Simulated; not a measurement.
A series of calculations on GaAs

### Relaxation

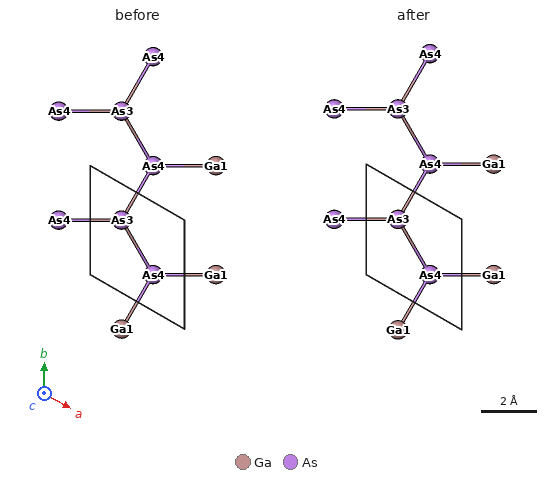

The structure of crystalline GaAs (set up in P6_3mc) before (left) and after (right) a relaxation, at one scale.

Style: ball-and-stick. Shown: the cell of the calculation, repeated 1 × 2 × 1 with one cell outlined, along the c axis.

All numbers below come from DFT PBE, scalar-relativistic, plane waves, PAW. (plane-wave cutoff 420 eV; k-point mesh 12 × 12 × 6; occupations gaussian; smearing width 0.02 eV; no spin polarisation; cell and atoms relaxed; force threshold 0.005 eV/Å; at most 80 steps)

### What changed between the two?

No atom moves by more than 0.005 Å relative to the cell. The drawn cell changes as follows: a = b 3.994 → 4.049 Å (+1.4 %), c 6.586 → 6.673 Å (+1.3 %); the volume changes by +4.2 %. Near-neighbour distances that change, for instance: As–Ga 2.450 → 2.484 Å, As–Ga 2.463 → 2.497 Å. The space group stays P6_3mc (No. 186). After 2 accepted moves (3 points after the start) the energy has fallen by 7.9 meV per atom. The largest force component goes from 0.012 to 0.002 eV/Å. Pressure: 2.76 GPa at the start and 0.03 GPa at the end. The SCF was repeated once at an unchanged geometry on a basis and grid sized afresh for the cell, which shifted the energy by 0.2 meV per atom at most. Cost: 110 s on 1 thread of Arm Neoverse V1, on a shared host, peak memory 0.47 GiB.

### Relaxation

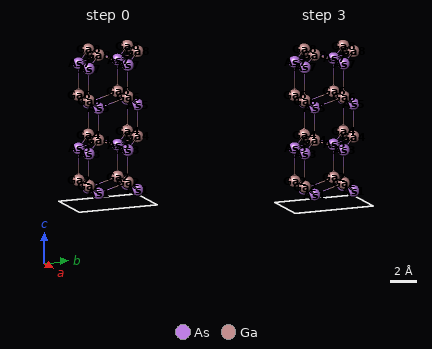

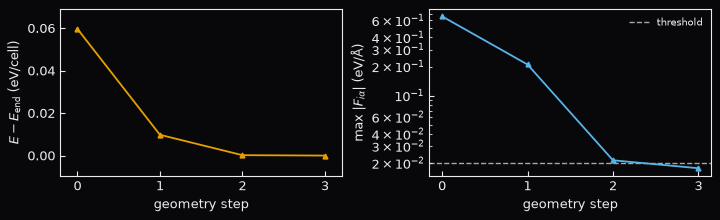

First and last geometry of a relaxation of a slab of composition GaAs (cut from the P6_3mc phase), with the history of the run. Style: ball-and-stick. Shown: the 2 × 2 repeat of the cell, outlined in the plane, without the vacuum, slightly off an axis.

Case: (0 0 1) slab, atoms relaxed. The slab is the (0 0 1) face of GaAs.

Theory: DFT PBE, scalar-relativistic, plane waves, PAW. Settings: plane-wave cutoff 420 eV; k-point mesh 9 × 9 × 1; occupations gaussian; smearing width 0.05 eV; no spin polarisation; dipole correction; atoms relaxed in a fixed cell; force threshold 0.02 eV/Å; at most 60 steps.

Did the run converge, and what did it change?

It converged. Over 3 geometry steps the energy falls by 59.6 meV per cell of the calculation. Largest force component: 0.66 eV/Å at the start, 0.018 eV/Å at the end. The largest move relative to the layer's centre is that of As7, 0.11 Å along the normal (+c). Largest moves by element: As 0.11 Å, Ga 0.07 Å. The lattice vectors keep their values. Near-neighbour distances that change, for instance: Ga6–As7 2.497 → 2.613 Å, Ga2–As3 2.497 → 2.593 Å, Ga4–As5 2.497 → 2.564 Å, As7–Ga8 2.484 → 2.451 Å. Among the angles between lasting bonds that change: Ga6–As7–Ga8 109.8° → 107.5°, Ga8–As7–Ga8 109.2° → 111.4°, As7–Ga8–As7 109.2° → 111.4°.

### A change

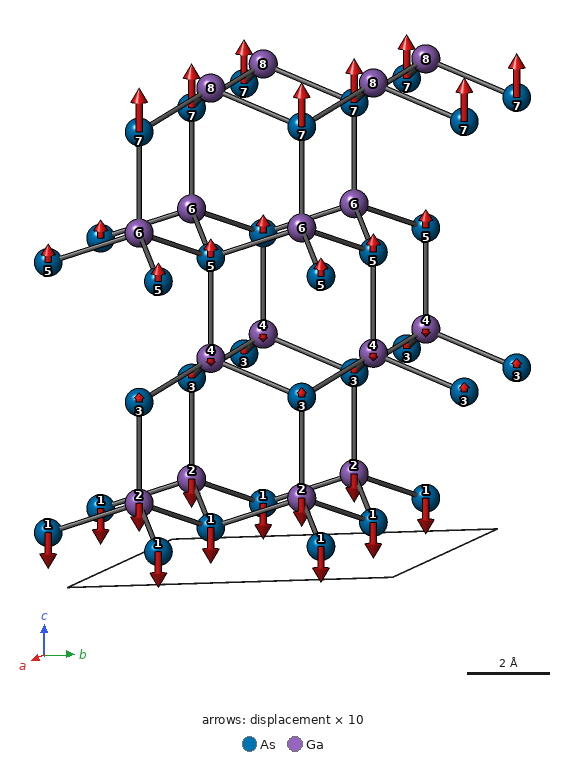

A (0 0 1) slab of GaAs as cut from the relaxed bulk. The red arrows show how the atoms are displaced, magnified 10 times. The picture is a ball-and-stick view of the 2 × 2 repeat of the cell, outlined in the plane, without the vacuum, seen slightly off an axis.

The calculation used an electronic-structure code, DFT PBE, scalar-relativistic, plane waves, PAW. (plane-wave cutoff 420 eV; occupations gaussian; no spin polarisation) The k-mesh is chosen for each cell (12×12×6, 9×9×1). Smearing widths differ between the runs.

Describe the change and its computed effect.

The atoms of the slab are relaxed at the bulk's in-plane cell. The surface energy (mean of the two faces) falls from 1.15 to 1.12 J/m². The top spacing, between the Ga and As planes, goes from 0.84 to 0.74 Å (−12.3 %), the bottom one (As to Ga) from 0.84 to 0.86 Å (+2.2 %). The cell doesn't change. The atom that moves furthest relative to the layer's centre is As7 (0.11 Å along the normal (+c)). Largest moves by element: As 0.11 Å, Ga 0.07 Å. Near-neighbour distances before and after: As–Ga 2.497 → 2.564 to 2.613 Å, As–Ga 2.484 → 2.451 to 2.490 Å.
